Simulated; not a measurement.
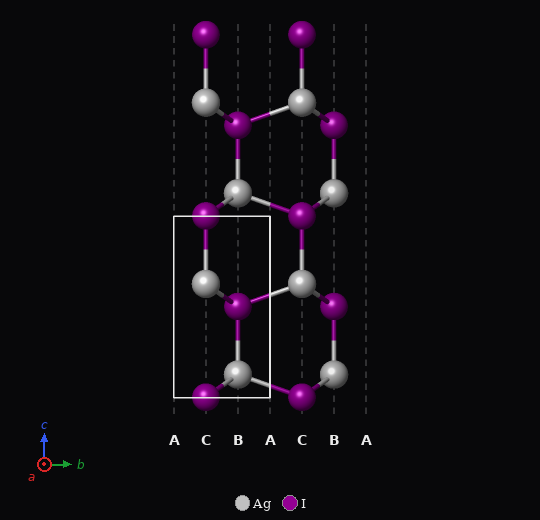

The picture looks along a close-packed row of the hexagonal mesh; c points upwards. The dashed lines mark the three columns A (0, 0), B (1/3, 2/3) and C (2/3, 1/3). The sequence starts with the first layer at or above the cell's origin.

The compound is AgI (space group P6_3mc, No. 186), taken as the end point of a relaxation with the program, DFT, r2SCAN, plane waves, PAW.

> Give the sequence of layers in one repeat, with element and column.

I(C) – Ag(B) – I(B) – Ag(C) (four layers in 7.60 Å).

> How are the I layers alone stacked?

I layers alone: CB, the hexagonal close-packed type.

> Which positions between or in the I layers do the other atoms fill?

Ag: two tetrahedral sites (per hexagonal cell).

> What short polytype symbol fits?

Polytype symbol 2H, the symbol of a tetrahedral polytype (number of double layers in the repeat and lattice).

Heights of the layers:

```csv
layer,atoms (column),height (Å),to next (Å)
1,I(C),0.02,0.95
2,Ag(B),0.97,2.85
3,I(B),3.82,0.95
4,Ag(C),4.77,2.85
```

The r2SCAN relaxation behind this (4 atoms in its input) took 19 s (wall time) on 2 threads of Intel Xeon 6975P-C (Granite Rapids). Command: `dft run input.yaml --threads 2 --pin off --max-ram 2211MiB --backend cpu --events-out ev --progress --plain --runs-dir out`. The host was shared, and the program was a development build.
